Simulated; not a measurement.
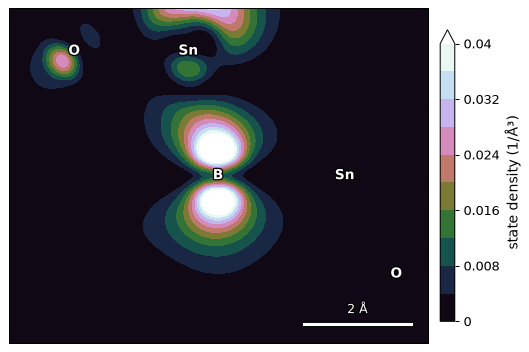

*B on an oxygen site in SnO (64-site supercell, relaxed). Density of the Kohn–Sham states between −0.37 and −0.11 eV from the Fermi level (set midway between the highest filled and lowest empty level), scaled to one electron: a map on a plane through the defect site (centre) and two of its neighbours; periodic copies of the defect may show near the edges.*

Host space group Pmn2_1; k mesh 1×1×1 (Γ alone, too coarse to place levels well against the band edges), Gaussian smearing of 0.05 eV; spin-polarised. The B atom has relaxed 1.3 Å away from where it was put; distances are from its end position. The host cell comes from a database of computed structures, not from a measurement. The defect started at one place with small seeded moments; other sites and spin states weren't tried.

Level of theory: DFT PBE, scalar-relativistic, plane waves, PAW.

Core electrons are frozen (PAW), so the fields are smoothed inside the atomic spheres.

**Describe this state.**

The summed density of these states is localised: about 70 % of it stands above the even share that like atoms far from the site hold, and about 50 % lies on the five atoms within 2.5 Å of the site, out of 64. The largest shares are on the B atom at the site (20 %) and two Sn atoms 2.4 Å from the site (30 % together).
Shares are sums over atomic cells sized by the Bader volumes.
Projected on a minimal set of atomic orbitals, a measure other than the cells, its character is Sn 5p (40 %), B 2p (20 %) and O 2p (20 %).
The window holds 3 spin-orbitals, filled.
The perfect supercell's gap on this k mesh is 1.9 eV (semilocal functionals narrow gaps, and a coarse mesh can miss the band edges).

Time and hardware: 4 timed runs behind this (inputs of 64 atoms) took 6.8 s to 2.5 min of wall time each, on 8 threads of Intel Xeon Platinum 8259CL (Skylake/Cascade Lake). Launch command: `dft run input.yaml --threads 8 --pin off --max-ram 16384MiB --backend cpu --events-out ev --progress --plain --runs-dir out`. The machines were shared, and the program was a development build.
